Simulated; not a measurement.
System: BN, space group R3m (No. 160).

Input file:
```
crystal:
  lattice:
    - [2.4803478829, 0.0022726374, -0.235789973]
    - [-1.2309439077, 2.1533497288, 0.2357747617]
    - [-0.9670276633, -0.8793773372, 2.9830846826]
  atoms:
    - { symbol: B, position: [0.9920085623, 0.9919092995, -0.0046961382] }
    - { symbol: "N", position: [0.6561404377, 0.3239747005, 0.9915011382] }
basis:
  ecutwfc: 420
kpoints:
  mp_grid: { grid: [12, 12, 12] }
hamiltonian:
  xc: pbe
  dispersion: d3bj
scf:
  occupations: { method: fixed }
output:
  eigenvalues: true
phonons:
  method: dfpt
  dielectric: true
  rigid_motions: translations
  eigenvectors: true
```

Launched with:
```bash
dft run input.yaml --threads 1 --pin off --max-ram 3072MiB --backend cpu --events-out ev --progress --plain --runs-dir out
```

How it was computed, with an electronic-structure code: harmonic phonon frequencies at the zone centre with atoms at rest in the given cell, without the long-range term of polar modes, the three translations left out, imaginary frequencies are negative; plane waves with PAW datasets, Γ-centred k mesh. Level: PBE with D3(BJ), no spin polarisation.

- wave cutoff: 420 eV
- k mesh: 12×12×12
- occupations: fixed
- pressure: 7 GPa
- phonon method: linear response

What does the calculation give for the zone-centre optical phonon frequencies (the three acoustic modes are left out)?

No frequency is imaginary, so the structure is stable to these displacements (zone-boundary modes weren't tested here). The highest mode lies at 1387.6 cm⁻¹ (without the field of polar modes). The optical modes lie at 711.1, 1387.6 (×2) cm⁻¹.

| frequency (cm⁻¹) |
| --- |
| 711.1 |
| 1387.6 |
| 1387.6 |

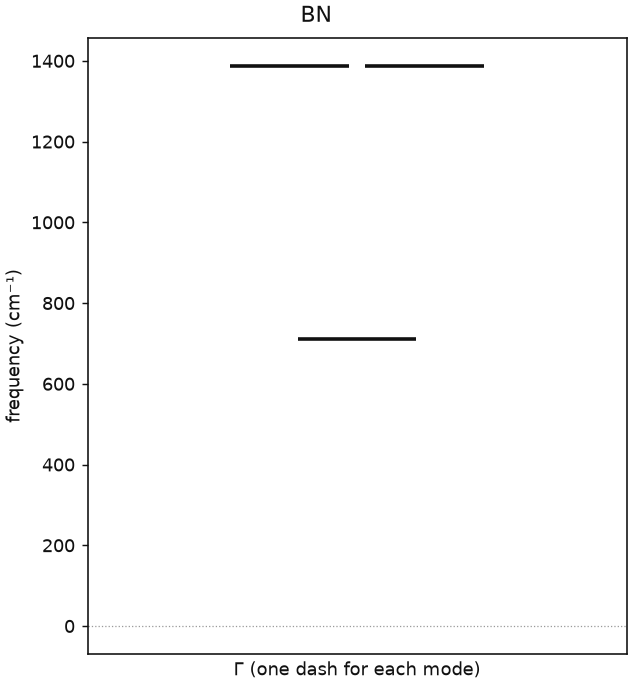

Note: symmetry narrowed by fft grid.

Time and hardware: the PBE+D3(BJ) phonon run behind this took 59 s (wall time) on one thread of AMD EPYC 7R43 (Zen 3), with a peak memory of 0.69 GiB. The host was shared, and the program was a development build.
